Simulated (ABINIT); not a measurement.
Optical-spectrum calculation of PbO (part 2 of 2)

PbO (4 atoms in the cell); Kohn-Sham DFT of a periodic cell, PBE, PseudoDojo NC SR PBE v0.4.1 standard, no spin polarisation (ABINIT 10.8.3); cutoff 1142.88 eV, 8×8×8 k-mesh, fixed occupations. The structure derives from an entry of the Crystallography Open Database.

**Output, continued**
```
 Mean square residual over all n,k,spin=   10.597E-16; max=  59.983E-14
 reduced coordinates (array xred) for    4 atoms
       0.500000000000      0.000000000000      0.760000000000
       0.000000000000      0.500000000000      0.240000000000
       0.500000000000      0.500000000000      0.000000000000
       0.000000000000      0.000000000000      0.000000000000
 rms dE/dt=  4.9120E-03; max dE/dt=  1.2032E-02; dE/dt below (all hartree)
    1       0.000000000000      0.000000000000      0.012031975899
    2       0.000000000000      0.000000000000     -0.012031975899
    3       0.000000000000     -0.000000000000      0.000000000000
    4       0.000000000000      0.000000000000      0.000000000000

 cartesian coordinates (angstrom) at end:
    1      1.99499999865799     0.00000000000000     3.80759999742689
    2      0.00000000000000     1.99499999865799     1.20239999918744
    3      1.99499999865799     1.99499999865799     0.00000000000000
    4      0.00000000000000     0.00000000000000     0.00000000000000

 cartesian forces (hartree/bohr) at end:
    1      0.00000000000000    -0.00000000000000    -0.00127086775411
    2      0.00000000000000    -0.00000000000000     0.00127086775411
    3      0.00000000000000     0.00000000000000    -0.00000000000000
    4     -0.00000000000000    -0.00000000000000    -0.00000000000000
 frms,max,avg= 5.1882959E-04 1.2708678E-03   0.000E+00  0.000E+00  0.000E+00 h/b

 cartesian forces (eV/Angstrom) at end:
    1      0.00000000000000    -0.00000000000000    -0.06535064744965
    2      0.00000000000000    -0.00000000000000     0.06535064744965
    3      0.00000000000000     0.00000000000000    -0.00000000000000
    4     -0.00000000000000    -0.00000000000000    -0.00000000000000
 frms,max,avg= 2.6679290E-02 6.5350647E-02   0.000E+00  0.000E+00  0.000E+00 e/A
 length scales=  1.000000000000  1.000000000000  1.000000000000 bohr
              =  0.529177210544  0.529177210544  0.529177210544 angstroms
 Fermi (or HOMO) energy (hartree) =   0.13480   Average Vxc (hartree)=  -0.37048
 Eigenvalues (hartree) for nkpt=  40  k points:
 kpt#   1, nband= 20, wtk=  0.01563, kpt=  0.0625  0.0625  0.0625 (reduced coord)
  -0.53326   -0.51581   -0.45317   -0.45291   -0.45100   -0.44991   -0.44754   -0.44586
  -0.44513   -0.44432   -0.44400   -0.39550   -0.13487   -0.10428   -0.01712   -0.01337
   0.06965    0.07114    0.08175    0.13480
 prteigrs : prtvol=0 or 1, do not print more k-points.

--- !EnergyTerms
iteration_state     : {dtset: 1, }
comment             : Components of total free energy in Hartree
kinetic             :  9.14362144267584E+01
hartree             :  4.06506590693995E+01
xc                  : -4.83830197886008E+01
Ewald energy        : -1.13569001609615E+02
psp_core            :  7.53745079725488E+00
local_psp           : -1.17436760751000E+02
non_local_psp       : -3.40712315647993E+01
total_energy        : -1.73835689420602E+02
total_energy_eV     : -4.73031008816040E+03
band_energy         : -1.08762059374588E+01
...

 Cartesian components of stress tensor (hartree/bohr^3)
  sigma(1 1)= -1.34697431E-04  sigma(3 2)=  0.00000000E+00
  sigma(2 2)= -1.34697431E-04  sigma(3 1)=  0.00000000E+00
  sigma(3 3)= -8.52806742E-05  sigma(2 1)=  0.00000000E+00

-Cartesian components of stress tensor (GPa)         [Pressure=  3.4783E+00 GPa]
- sigma(1 1)= -3.96293524E+00  sigma(3 2)=  0.00000000E+00
- sigma(2 2)= -3.96293524E+00  sigma(3 1)=  0.00000000E+00
- sigma(3 3)= -2.50904406E+00  sigma(2 1)=  0.00000000E+00

================================================================================
== DATASET  2 ==================================================================

--- !DatasetInfo
iteration_state: {dtset: 2, }
dimensions: {natom: 4, nkpt: 40, mband: 30, nsppol: 1, nspinor: 1, nspden: 1, mpw: 7027, }
cutoff_energies: {ecut:  42.0, pawecutdg:  -1.0, }
electrons: {nelect:   4.00000000E+01, charge:   0.00000000E+00, occopt:   1.00000000E+00, tsmear:   1.00000000E-02, }
meta: {optdriver: 0, ionmov: 0, optcell: 0, iscf: -2, paral_kgb: 0, }
...

 mkfilename : getden/=0, take file _DEN from output of DATASET   1.

 Exchange-correlation functional for the present dataset will be:
  GGA: Perdew-Burke-Ernzerhof functional - ixc=11
  J.P.Perdew, K.Burke, M.Ernzerhof, PRL 77, 3865 (1996)

 Real(R)+Recip(G) space primitive vectors, cartesian coordinates (Bohr,Bohr^-1):
 R(1)=  7.5400072  0.0000000  0.0000000  G(1)=  0.1326259  0.0000000  0.0000000
 R(2)=  0.0000000  7.5400072  0.0000000  G(2)=  0.0000000  0.1326259  0.0000000
 R(3)=  0.0000000  0.0000000  9.4675279  G(3)=  0.0000000  0.0000000  0.1056242
 Unit cell volume ucvol=  5.3824514E+02 bohr^3
 Angles (23,13,12)=  9.00000000E+01  9.00000000E+01  9.00000000E+01 degrees

 getcut: wavevector=  0.0000  0.0000  0.0000  ngfft=  45  45  60
         ecut(hartree)=     42.000   => boxcut(ratio)=   2.00028
--------------------------------------------------------------------------------

================================================================================
 Non-SCF case, kpt    1 (  0.06250  0.06250  0.06250), residuals and eigenvalues=
  2.91E-13  2.43E-13  2.93E-13  7.63E-13  6.75E-13  1.62E-13  5.65E-13  7.65E-13
  4.04E-13  1.71E-13  1.80E-13  2.43E-13  2.28E-13  7.24E-13  5.20E-13  7.50E-13
  4.56E-13  7.11E-13  8.67E-13  5.40E-13  5.89E-13  6.16E-13  2.71E-13  2.79E-13
  8.31E-13  9.83E-13  3.95E-13  7.57E-13  2.99E-11  1.30E-05
 -5.3326E-01 -5.1581E-01 -4.5317E-01 -4.5291E-01 -4.5100E-01 -4.4991E-01
 -4.4754E-01 -4.4586E-01 -4.4513E-01 -4.4432E-01 -4.4400E-01 -3.9550E-01
 -1.3487E-01 -1.0428E-01 -1.7121E-02 -1.3365E-02  6.9655E-02  7.1142E-02
  8.1748E-02  1.3480E-01  2.3056E-01  3.1727E-01  3.2213E-01  3.5463E-01
  3.7418E-01  3.8492E-01  4.1853E-01  4.5022E-01  5.3344E-01  6.2452E-01
 prteigrs : prtvol=0 or 1, do not print more k-points.

--- !ResultsGS
iteration_state: {dtset: 2, }
comment   : Summary of ground state results
lattice_vectors:
- [  7.5400072,   0.0000000,   0.0000000, ]
- [  0.0000000,   7.5400072,   0.0000000, ]
- [  0.0000000,   0.0000000,   9.4675279, ]
lattice_lengths: [   7.54001,    7.54001,    9.46753, ]
lattice_angles: [ 90.000,  90.000,  90.000, ] # degrees, (23, 13, 12)
lattice_volume:   5.3824514E+02
convergence: {deltae:  0.000E+00, res2:  0.000E+00, residm:  9.983E-13, diffor:  0.000E+00, }
etotal    :  -1.73835689E+02
entropy   :   0.00000000E+00
fermie    :   1.34801544E-01
cartesian_stress_tensor: null
pressure_GPa: null
xred      :
- [  5.0000E-01,   0.0000E+00,   7.6000E-01, Pb]
- [  0.0000E+00,   5.0000E-01,   2.4000E-01, Pb]
- [  5.0000E-01,   5.0000E-01,   0.0000E+00,  O]
- [  0.0000E+00,   0.0000E+00,   0.0000E+00,  O]
cartesian_forces: null
force_length_stats: {min: null, max: null, mean: null, }
...

 Integrated electronic density in atomic spheres:
 ------------------------------------------------
 Atom  Sphere_radius  Integrated_density
    1        2.00000         10.04325618
    2        2.00000         10.04325618
    3        2.00000          6.11680514
    4        2.00000          6.11477553
================================================================================

 ----iterations are completed or convergence reached----

 Mean square residual over all n,k,spin=   50.803E-14; max=  99.826E-14
 reduced coordinates (array xred) for    4 atoms
       0.500000000000      0.000000000000      0.760000000000
       0.000000000000      0.500000000000      0.240000000000
       0.500000000000      0.500000000000      0.000000000000
       0.000000000000      0.000000000000      0.000000000000

 cartesian coordinates (angstrom) at end:
    1      1.99499999865799     0.00000000000000     3.80759999742689
    2      0.00000000000000     1.99499999865799     1.20239999918744
    3      1.99499999865799     1.99499999865799     0.00000000000000
    4      0.00000000000000     0.00000000000000     0.00000000000000
 length scales=  1.000000000000  1.000000000000  1.000000000000 bohr
              =  0.529177210544  0.529177210544  0.529177210544 angstroms
 Eigenvalues (hartree) for nkpt=  40  k points:
 kpt#   1, nband= 30, wtk=  0.01563, kpt=  0.0625  0.0625  0.0625 (reduced coord)
  -0.53326   -0.51581   -0.45317   -0.45291   -0.45100   -0.44991   -0.44754   -0.44586
  -0.44513   -0.44432   -0.44400   -0.39550   -0.13487   -0.10428   -0.01712   -0.01337
   0.06965    0.07114    0.08175    0.13480    0.23056    0.31727    0.32213    0.35463
   0.37418    0.38492    0.41853    0.45022    0.53344    0.62452
 prteigrs : prtvol=0 or 1, do not print more k-points.

================================================================================
== DATASET  3 ==================================================================

--- !DatasetInfo
iteration_state: {dtset: 3, }
dimensions: {natom: 4, nkpt: 40, mband: 26, nsppol: 1, nspinor: 1, nspden: 1, mpw: 7027, }
cutoff_energies: {ecut:  42.0, pawecutdg:  -1.0, }
electrons: {nelect:   4.00000000E+01, charge:   0.00000000E+00, occopt:   1.00000000E+00, tsmear:   1.00000000E-02, }
meta: {optdriver: 8, wfk_task: 7, }
...

 mkfilename : getwfk/=0, take file _WFK from output of DATASET   2.

 Exchange-correlation functional for the present dataset will be:
  GGA: Perdew-Burke-Ernzerhof functional - ixc=11
  J.P.Perdew, K.Burke, M.Ernzerhof, PRL 77, 3865 (1996)

--------------------------------------------------------------------------------

 Computation of velocity matrix elements (DDK)

 Parameters extracted from the Abinit header:
    ecut:     42.0
    nkpt:    512
    mband:   30
    nsppol:  1
    nspinor: 1
    useylm:  0
    inclvkb: 2
    bmin: 1, bmax: 30
    Computing diagonal and off-diagonal matrix elements
    Between band index bmin: 1, bmax: 30

== END DATASET(S) ==============================================================
================================================================================

 -outvars: echo values of variables after computation  --------
            acell      1.0000000000E+00  1.0000000000E+00  1.0000000000E+00 Bohr
           etotal1    -1.7383568942E+02
           etotal3     0.0000000000E+00
            fcart1     6.5389601130E-32 -3.9233760678E-32 -1.2708677541E-03
                       6.5389601130E-32 -3.9233760678E-32  1.2708677541E-03
                       6.5389601130E-32  1.1770128203E-31 -0.0000000000E+00
                      -1.9616880339E-31 -3.9233760678E-32 -0.0000000000E+00
            fcart3     0.0000000000E+00  0.0000000000E+00  0.0000000000E+00
                       0.0000000000E+00  0.0000000000E+00  0.0000000000E+00
                       0.0000000000E+00  0.0000000000E+00  0.0000000000E+00
                       0.0000000000E+00  0.0000000000E+00  0.0000000000E+00
            rprim      7.5400072373E+00  0.0000000000E+00  0.0000000000E+00
                       0.0000000000E+00  7.5400072373E+00  0.0000000000E+00
                       0.0000000000E+00  0.0000000000E+00  9.4675278844E+00
           strten1    -1.3469743098E-04 -1.3469743098E-04 -8.5280674204E-05
                       0.0000000000E+00  0.0000000000E+00  0.0000000000E+00
           strten3     0.0000000000E+00  0.0000000000E+00  0.0000000000E+00
                       0.0000000000E+00  0.0000000000E+00  0.0000000000E+00
           xangst      1.9949999987E+00  0.0000000000E+00  3.8075999974E+00
                       0.0000000000E+00  1.9949999987E+00  1.2023999992E+00
                       1.9949999987E+00  1.9949999987E+00  0.0000000000E+00
                       0.0000000000E+00  0.0000000000E+00  0.0000000000E+00
             xred      5.0000000000E-01  0.0000000000E+00  7.6000000000E-01
                       0.0000000000E+00  5.0000000000E-01  2.4000000000E-01
                       5.0000000000E-01  5.0000000000E-01  0.0000000000E+00
                       0.0000000000E+00  0.0000000000E+00  0.0000000000E+00
 Calculation completed.
```

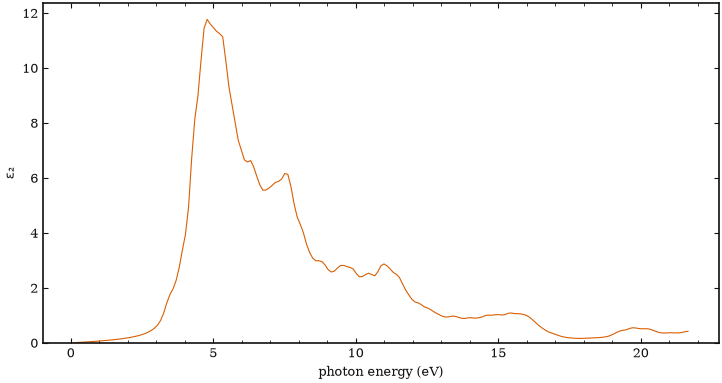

*Imaginary part of the dielectric function (first component that the program prints).*

The highest peak, 11.8, lies at 4.79 eV.

The run was set up as follows.

**Input**
```
# Datasets
ndtset 3

# Pseudopotentials
pp_dirpath "./"
pseudos "Pb.upf, O.upf"

# Structure
acell 3*1.0
rprim
     7.5400072373     0.0000000000     0.0000000000
     0.0000000000     7.5400072373     0.0000000000
     0.0000000000     0.0000000000     9.4675278844
ntypat 2
znucl 82 8
natom 4
typat 1 1 2 2
xred
            1/2            0.0   0.7600000000
            0.0            1/2   0.2400000000
            1/2            1/2            0.0
            0.0            0.0            0.0

# Plane-wave basis
ecut 1142.878222 eV

# k points
ngkpt 8 8 8
nshiftk 1
shiftk 0.5 0.5 0.5
istwfk *1

# Exchange and correlation
ixc 11

# Bands and occupations
occopt 1

# SCF cycle
nstep 80
diemac 6.0

# Output
iomode 3
prteig 0
prtebands 0

# Dataset 1: ground state
nband1 20
tolvrs1 1.0e-12
prtden1 1
prtwf1 0
kptopt1 1

# Dataset 2: empty bands at fixed density
iscf2 -2
getden2 1
nband2 30
nbdbuf2 4
tolwfr2 1.0e-12
nstep2 120
prtden2 0
kptopt2 1

# Dataset 3: wave functions and velocity matrix elements in the full zone
optdriver3 8
wfk_task3 "wfk_optics_fullbz"
getwfk3 2
nband3 26
kptopt3 1
prtevk3 1
inclvkb3 2
```

**File optic.abi**
```
&FILES
 ddkfile_1 = 'runo_DS3_1_EVK.nc',
 ddkfile_2 = 'runo_DS3_2_EVK.nc',
 ddkfile_3 = 'runo_DS3_3_EVK.nc',
 wfkfile = 'runo_DS3_WFK.nc'
/
&PARAMETERS
 broadening = 0.007350,
 domega = 0.002,
 maxomega = 0.8,
 scissor = 0.036749,
 tolerance = 0.002
/
&COMPUTATIONS
 num_lin_comp = 2,
 lin_comp = 11,33,
 num_nonlin_comp = 0
/
```

Run as:
```bash
mpirun --bind-to none -np 4 abinit run.abi > log 2>&1
optic optic.abi > optic.log 2>&1
```

**Results in brief**

```tsv
quantity	value
outcome	converged
space group (tolerance 0.01 Å)	P4/nmm (129)
electrons treated	40
free energy	−4730.3101 eV
Fermi energy	3.668 eV
pressure	3.48 GPa
largest force (length of the vector)	0.065 eV/Å
hardware	4 threads of Arm Neoverse V2, 112 GiB of memory available, shared host
```

**Remarks**

Further notes kept with the run: Slow version without MPI-IO support. Processors send data to master; FFT mesh is not compatible with symmetries. Wavefunction symmetrization might be affected by large errors!. Spin–orbit coupling is left out, which matters for Pb.
